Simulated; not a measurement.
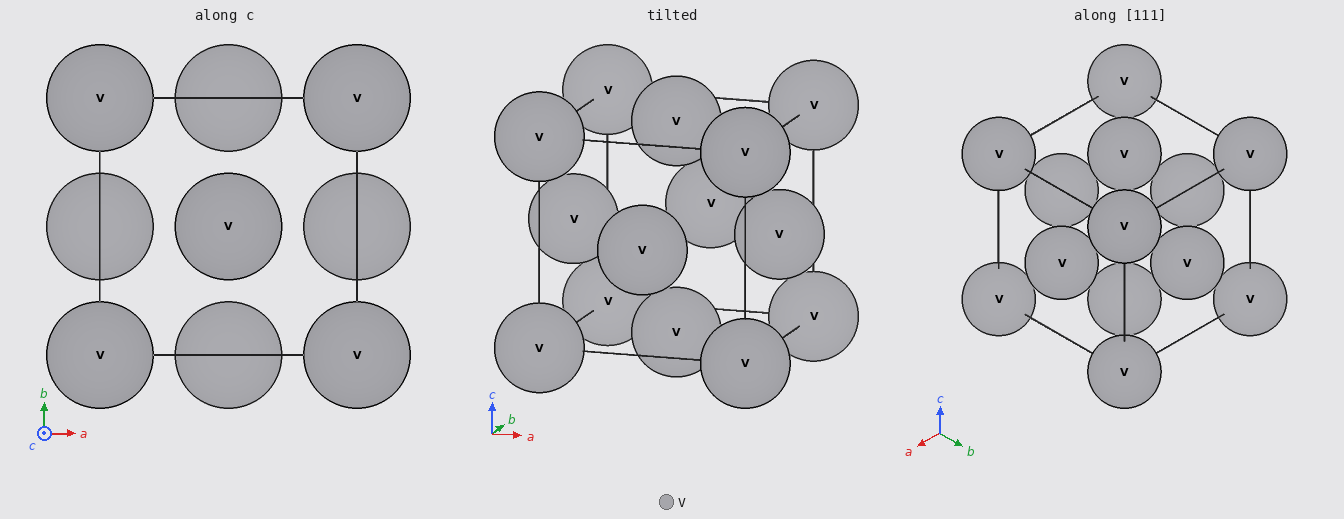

Spheres-only representation of a periodic structure, projected along the c axis, slightly off an axis and along [111]. Thin lines show the conventional unit cell, with boundary atoms drawn in all their periodic places.

The lattice constants are a = 3.85 Å, b = 3.85 Å, c = 3.85 Å, α = 90.00°, β = 90.00°, γ = 90.00°.

**How many atoms are there in one cell?**

4 (vanadium), counting shared atoms by their share.

**State the lattice type.**

Face-centred cubic.

**Which of the 230 space groups is it?**

Fm-3m (No. 225), with V on 4a.

**Structure type?**

Face-centred cubic (Cu type).

Source of the structure: a structure based on an entry of the Crystallography Open Database. The cell was then strained or its atoms displaced on purpose. It went into a calculation with the program.

At this level of theory the cell isn't at rest (stretched, at -5 GPa), so its distances can differ from those at equilibrium, the more so the softer the solid.

The PBE single point behind this took 2.7 s on one thread of Arm Neoverse V1. Launch command: `dft run input.yaml --threads 1 --pin off --max-ram 2560MiB --backend cpu --events-out ev --progress --plain --runs-dir out`. The host was shared, so the time is rough. The program was a development build.
